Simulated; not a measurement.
# What a change does: single-point calculation on Ni₂Si

System: Ni₂Si (6 atoms in the cell).
Method of run 1: DFT PBEsol, scalar-relativistic, plane waves, PAW, no spin polarisation.

The structure derives from an entry of the Crystallography Open Database. Text and figures count atoms from 1; the logs count them from 0 in places.

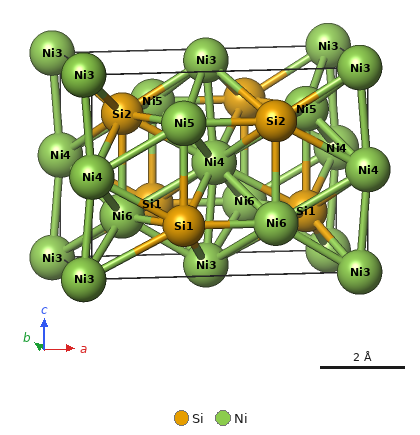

Figure 1. The structure (ball-and-stick view of the cell 2 times as large as that of the calculation, set on its symmetry axes, seen slightly off an axis; atoms are numbered from 1 in the order of the input).

**The input, run 1**
```yaml
crystal:
  lattice:
    - [3.8684636537, 0.0, 0.0]
    - [-1.9342318269, 3.3501877977, 0.0]
    - [0.0, 0.0, 4.9169852589]
  atoms:
    - { symbol: Si, position: [0.3333333333, 0.6666666667, 0.75] }
    - { symbol: Si, position: [0.6666666667, 0.3333333333, 0.25] }
    - { symbol: Ni, position: [-0.029849073, -0.0596981459, 0.0] }
    - { symbol: Ni, position: [0.0, 0.0, 0.5] }
    - { symbol: Ni, position: [0.3333333333, 0.6666666667, 0.25] }
    - { symbol: Ni, position: [0.6666666667, 0.3333333333, 0.75] }
basis:
  ecutwfc: 420
kpoints:
  mp_grid: { grid: [12, 12, 10] }
hamiltonian:
  xc: pbesol
scf:
  occupations: { method: gaussian, width: 0.15 }
output:
  forces: true
  stress: true
  eigenvalues: true
```

Launched with:
```bash
dft run input.yaml --threads 1 --pin off --max-ram 2560MiB --backend cpu --events-out ev --progress --plain --runs-dir out
```

Hardware: 1 thread of Arm Neoverse V2, 24 GiB of memory available, shared host.

**Output, shortened to warnings, some set-up lines, iterations and results (run 1)**
```
Basis set: ecut = 420 eV, 1253 PW (Γ), exchange–correlation on 54×54×72 points (8 copies of the dense FFT grid, shifted against one another)
Symmetry: 2 space group operations
k-points: 398 of 1440 (time reversal used)
Initial density: superposition of atomic densities (neutral atoms: chi_scale 0, normalization atom), corrected by the library's trained network
[...]
SCF iter   1: F=—  HF=-24466.270772 eV  |F-HF|=—  |Δ(HF+E_count)|=         —  Δρ=2.05e-2  dr2=1.39e-1  ethr=1.77e-3  ⟨swp⟩=5.9  Hψ=69854  notcnv=0
SCF iter   2: F=—  HF=-24466.247804 eV  |F-HF|=—  |Δ(HF+E_count)|=   2.30e-2  Δρ=4.61e-3  dr2=7.35e-3  ethr=1.74e-4  ⟨swp⟩=2.5  Hψ=36120  notcnv=0  defer=809
SCF iter   3: F=—  HF=-24466.246643 eV  |F-HF|=—  |Δ(HF+E_count)|=   1.16e-3  Δρ=1.57e-3  dr2=1.02e-3  ethr=9.19e-6  ⟨swp⟩=1.5  Hψ=19811  notcnv=0  defer=809
SCF iter   4: F=—  HF=-24466.246362 eV  |F-HF|=—  |Δ(HF+E_count)|=   2.81e-4  Δρ=3.96e-4  dr2=8.92e-5  ethr=1.28e-6  ⟨swp⟩=2.0  Hψ=26249  notcnv=0  defer=809
SCF iter   5: F=—  HF=-24466.246374 eV  |F-HF|=—  |Δ(HF+E_count)|=   1.22e-5  Δρ=1.24e-4  dr2=1.02e-5  ethr=1.11e-7  ⟨swp⟩=2.0  Hψ=22187  notcnv=0  defer=809
SCF iter   6: F=—  HF=-24466.246373 eV  |F-HF|=—  |Δ(HF+E_count)|=   1.83e-6  Δρ=3.89e-5  dr2=5.82e-7  ethr=1.27e-8  ⟨swp⟩=2.0  Hψ=27662  notcnv=0  defer=809
SCF iter   7: F=-24466.246372 eV  HF=-24466.246372 eV  |F-HF|=5.83e-8  |Δ(HF+E_count)|=   1.31e-7  Δρ=1.23e-5  dr2=6.20e-8  ethr=1.25e-10  ⟨swp⟩=9.1  Hψ=90901  notcnv=0
SCF 1 converged in 7 iterations: F = -24466.246372 eV  dr2 = 6.20e-8
SCF converged after 7 iterations
Free energy (F): -24466.246372 eV
Harris-Foulkes:  -24466.246372 eV  (|F-HF|=5.83e-8)
Internal energy: -24466.207136 eV  (E = F + TS)
E sigma→0 (E₀):  -24466.226754 eV
Entropy (-TS):   -0.039237 eV (-6.539 meV/atom)
Fermi energy:    17.636616 eV
--- Per-component energies (eV) ---
  E_band       = -1107.881746
  E_kinetic    = 1233.767452
  E_local      = -15803.849501  (includes V_loc(G=0)·N_el)
  E_nonlocal   = 2601.603363
  E_hartree    = 6757.656479
  E_xc         = -455.586776
  E_vxc        = -542.056471  (∫ρ·V_xc dr)
  E_paw        = -7384.925186  (= ΣΔE_a)
  E_vpaw       = -2112.662027  (= ΣTr[D̂ρ^β])
  E_aug_tail   = 0.002000  (compensation charges beyond the density's cutoff)
  E_ewald      = -11415.727243
  E_core_change = 0.852277  (= ΣΔE_core)
  E_smearing   = -0.039237  (= −TS)
  E_closure    = -0.000000  (closes the sum)
  Σ components = -24466.246372   (vs F -24466.246372, Δ=0.00e0)
--- Forces (eV/Å), atoms counted from 1 ---
  atom   1  Si     0.00000000    -0.15262465    -0.06638054
  atom   2  Si     0.00000000    -0.31417316     0.10084630
  atom   3  Ni    -0.00000000     1.26194657     0.02512235
  atom   4  Ni    -0.00000000     0.17250280    -0.00283597
  atom   5  Ni     0.00000000    -0.31064300     0.15112855
  atom   6  Ni     0.00000000    -0.65697814    -0.20787986
  max |Σ_I F_I| component: 3.04e-5 eV/Å
--- Stress (GPa, compression-positive) ---
        1.006280      -0.000000      -0.000000
       -0.000000       2.453622       0.613584
       -0.000000       0.613584       1.139614
  P = ⅓ Tr σ = 1.5332 GPa (15.332 kbar)
```

Run 2 used a changed input.

**The two runs side by side**

```tsv
quantity	run 1	run 2
outcome	converged	converged
free energy per atom (eV)	−4077.7077	−4077.7191
energy per atom, smearing taken to zero (eV)	−4077.7045	−4077.7158
gap on the mesh (eV)	0.00	0.00
pressure (GPa)	1.53	0.69
largest force (eV/Å)	1.262	0.797
SCF iterations	7	7
irreducible k-points	398	398
plane waves at Γ	1253	1253
wall time (shared host)	92 s	89 s
```

What was changed in the input?

The change (lines with − go, lines with + come):
```diff
-    - { symbol: Ni, position: [-0.029849073, -0.0596981459, 0.0] }
+    - { symbol: Ni, position: [0.0198944071, 0.0397888143, 0.0] }
```

With the same functional and potentials, run 2 lies 11.4 meV per atom lower. The pressure goes from 1.53 to 0.69 GPa. The largest force goes from 1.262 to 0.797 eV/Å. The number of SCF iterations is the same.

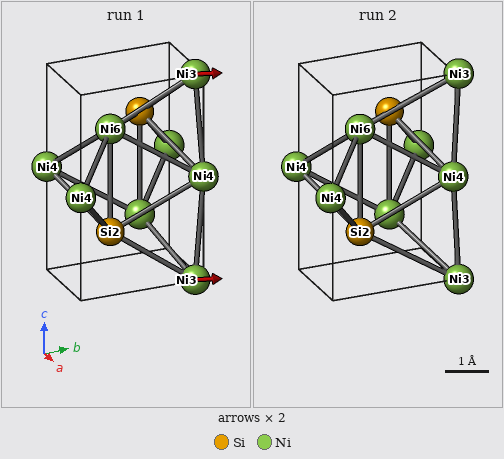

Figure 2. The two input geometries at one scale (ball-and-stick view of the cell of the calculation, seen slightly off an axis). The red arrows on the first give the shifts of the atoms relative to the cell, magnified 2 times. A Ni atom moves most: 0.33 Å. Si stays in place. The cell stays as it was. Among the contacts that change: Ni–Ni 2.726 → 2.433 Å, Ni–Si 2.726 → 2.433 Å, Ni–Ni 2.376 → 2.667 Å, Ni–Si 2.376 → 2.667 Å.

**Output, shortened to warnings, some set-up lines, iterations and results (run 2)**
```
Basis set: ecut = 420 eV, 1253 PW (Γ), exchange–correlation on 54×54×72 points (8 copies of the dense FFT grid, shifted against one another)
Symmetry: 2 space group operations
k-points: 398 of 1440 (time reversal used)
Initial density: superposition of atomic densities (neutral atoms: chi_scale 0, normalization atom), corrected by the library's trained network
[...]
SCF iter   1: F=—  HF=-24466.339573 eV  |F-HF|=—  |Δ(HF+E_count)|=         —  Δρ=2.08e-2  dr2=1.44e-1  ethr=1.77e-3  ⟨swp⟩=5.9  Hψ=69824  notcnv=0
SCF iter   2: F=—  HF=-24466.316161 eV  |F-HF|=—  |Δ(HF+E_count)|=   2.34e-2  Δρ=4.67e-3  dr2=7.79e-3  ethr=1.80e-4  ⟨swp⟩=2.5  Hψ=35566  notcnv=0  defer=829
SCF iter   3: F=—  HF=-24466.314940 eV  |F-HF|=—  |Δ(HF+E_count)|=   1.22e-3  Δρ=1.59e-3  dr2=1.08e-3  ethr=9.73e-6  ⟨swp⟩=1.5  Hψ=19806  notcnv=0  defer=829
SCF iter   4: F=—  HF=-24466.314647 eV  |F-HF|=—  |Δ(HF+E_count)|=   2.92e-4  Δρ=3.99e-4  dr2=9.01e-5  ethr=1.35e-6  ⟨swp⟩=2.0  Hψ=26469  notcnv=0  defer=829
SCF iter   5: F=—  HF=-24466.314661 eV  |F-HF|=—  |Δ(HF+E_count)|=   1.34e-5  Δρ=1.18e-4  dr2=9.71e-6  ethr=1.13e-7  ⟨swp⟩=2.0  Hψ=22034  notcnv=0  defer=829
SCF iter   6: F=—  HF=-24466.314659 eV  |F-HF|=—  |Δ(HF+E_count)|=   1.79e-6  Δρ=3.64e-5  dr2=5.06e-7  ethr=1.21e-8  ⟨swp⟩=2.0  Hψ=27548  notcnv=0  defer=829
SCF iter   7: F=-24466.314659 eV  HF=-24466.314659 eV  |F-HF|=5.69e-8  |Δ(HF+E_count)|=   1.25e-7  Δρ=1.22e-5  dr2=5.94e-8  ethr=1.25e-10  ⟨swp⟩=9.1  Hψ=89324  notcnv=0
SCF 1 converged in 7 iterations: F = -24466.314659 eV  dr2 = 5.94e-8
SCF converged after 7 iterations
Free energy (F): -24466.314659 eV
Harris-Foulkes:  -24466.314659 eV  (|F-HF|=5.69e-8)
Internal energy: -24466.275208 eV  (E = F + TS)
E sigma→0 (E₀):  -24466.294933 eV
Entropy (-TS):   -0.039451 eV (-6.575 meV/atom)
Fermi energy:    17.645970 eV
--- Per-component energies (eV) ---
  E_band       = -1107.302832
  E_kinetic    = 1233.389010
  E_local      = -15788.754929  (includes V_loc(G=0)·N_el)
  E_nonlocal   = 2601.558587
  E_hartree    = 6750.577605
  E_xc         = -455.455591
  E_vxc        = -541.886973  (∫ρ·V_xc dr)
  E_paw        = -7384.967930  (= ΣΔE_a)
  E_vpaw       = -2112.765570  (= ΣTr[D̂ρ^β])
  E_aug_tail   = 0.001976  (compensation charges beyond the density's cutoff)
  E_ewald      = -11423.476212
  E_core_change = 0.852277  (= ΣΔE_core)
  E_smearing   = -0.039451  (= −TS)
  E_closure    = -0.000000  (closes the sum)
  Σ components = -24466.314659   (vs F -24466.314659, Δ=0.00e0)
--- Forces (eV/Å), atoms counted from 1 ---
  atom   1  Si    -0.00000000     0.17920434    -0.04113778
  atom   2  Si    -0.00000000     0.10949083     0.03110758
  atom   3  Ni     0.00000000    -0.79658895    -0.00746315
  atom   4  Ni     0.00000000    -0.12003101     0.00085550
  atom   5  Ni    -0.00000000     0.39036398     0.08763209
  atom   6  Ni    -0.00000000     0.23753739    -0.07099452
  max |Σ_I F_I| component: 2.34e-5 eV/Å
--- Stress (GPa, compression-positive) ---
        0.462359      -0.000000      -0.000000
       -0.000000       1.101096       0.275837
       -0.000000       0.275837       0.504684
  P = ⅓ Tr σ = 0.6894 GPa (6.894 kbar)
```

For both runs: The run has no spin polarisation, so a magnetic state may lie lower.
